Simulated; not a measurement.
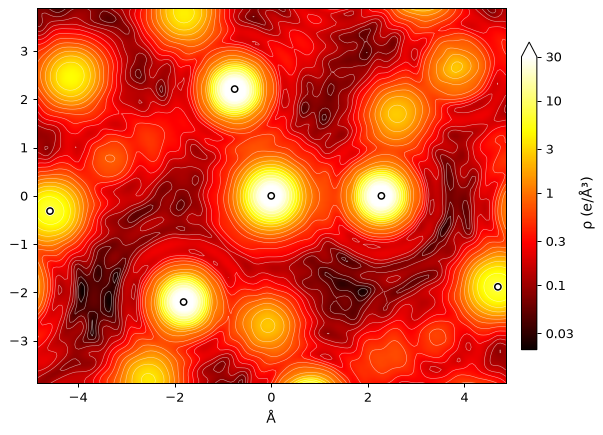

A point defect in Ga2O3, in a 40-site supercell (relaxed): valence pseudo-density, on a plane through the defect site (centre) and two of its neighbours; periodic copies of the defect may show near the edges. Circles mark nuclei.

Host space group C2/m; k mesh 2×2×1, Gaussian smearing of 0.05 eV; spin-polarised. Periodic copies of the defect are only 6.1 Å apart, so its states may overlap. The defect started at one place with small seeded moments; other sites and spin states weren't tried.

Level of theory: DFT PBE, scalar-relativistic, plane waves, PAW.

Q: Which defect is it: interstitial Li, interstitial H or Se on an oxygen site?

A: Se on an oxygen site: the site holds an atom whose density differs from that of its host twins. Counted by group, the number of valence electrons is unchanged (the map also holds the semicore shells that the PAW files keep).

Cost: 3 timed runs behind this (inputs of 40 atoms) needed 14 s to 4.1 min of wall time each, on 4 threads of Arm Neoverse N1. The machines were shared with other jobs. The program was a development build.
